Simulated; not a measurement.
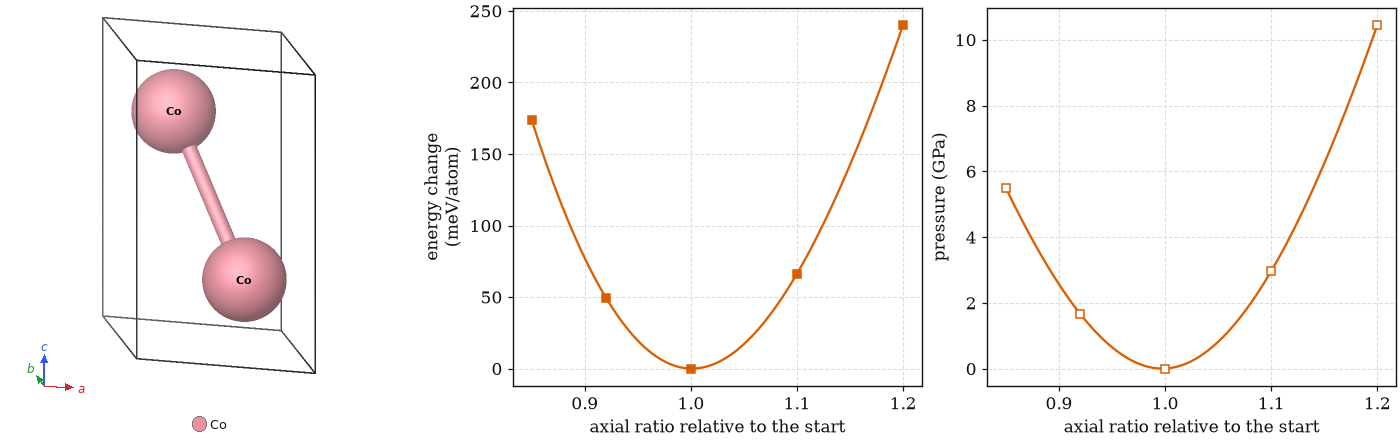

The figure shows the energy change and pressure against relative axial ratio for Co, space group P6_3/mmc (No. 194). The cell is drawn beside the plot.

Starting cell:
```
CELL_PARAMETERS angstrom
2.45642 0.00000 0.00000
-1.22821 2.12732 0.00000
0.00000 0.00000 3.96947
ATOMIC_POSITIONS crystal
Co 0.66667 0.33333 0.25000
Co 0.33333 0.66667 0.75000
```

Computed with an electronic-structure code: deformation of a crystal at fixed volume, lengths along the axis scaled against those across it, fractional coordinates fixed, by plane-wave density functional theory with PAW datasets, free energies less that of the undisturbed cell, pressure positive in compression; scalar-relativistic. Level: PBEsol, collinear spin.

- wave cutoff: 420 eV
- k mesh: 30×30×16
- occupations: Gaussian
- smearing width: 0.15 eV
- k shift: (0, 0, 0) (mesh steps)
- start: relaxed
- path: axial
- axis direction: (0, 0, 1) (Cartesian unit vector)

Question: At which relative axial ratio is the energy change least?

Answer: The lowest computed point is at relative axial ratio 1.00 (0 meV/atom).

Question: What does the pressure do across the range?

Answer: It goes from 5.5 GPa at relative axial ratio 0.85 to 10.5 GPa at 1.20, not monotonically, with a low of 0.0 GPa at 1.00.

Keep in mind: state may not be the lowest; the atomic fractions, and in a volume scan the shape, are frozen while scaling, which makes layered, chain and framework solids too stiff.

The computed values:

| axial ratio relative to the start | energy change (meV/atom) | pressure (GPa) |
| --- | --- | --- |
| 0.85 | 174 | 5.5 |
| 0.92 | 49 | 1.7 |
| 1.00 | 0 | 0.0 |
| 1.10 | 66 | 3.0 |
| 1.20 | 240 | 10.5 |

Cost: 5 of the runs behind this (PBEsol single point; inputs of 2 atoms) took 64 to 78 s of wall time each (median 70 s), on one thread of Intel Xeon Platinum 8259CL (Skylake/Cascade Lake). Launch command: `dft run input.yaml --threads 1 --pin off --max-ram 2560MiB --backend cpu --events-out ev --progress --plain --runs-dir out`. The hosts were shared, so the times are rough. The program was a development build.
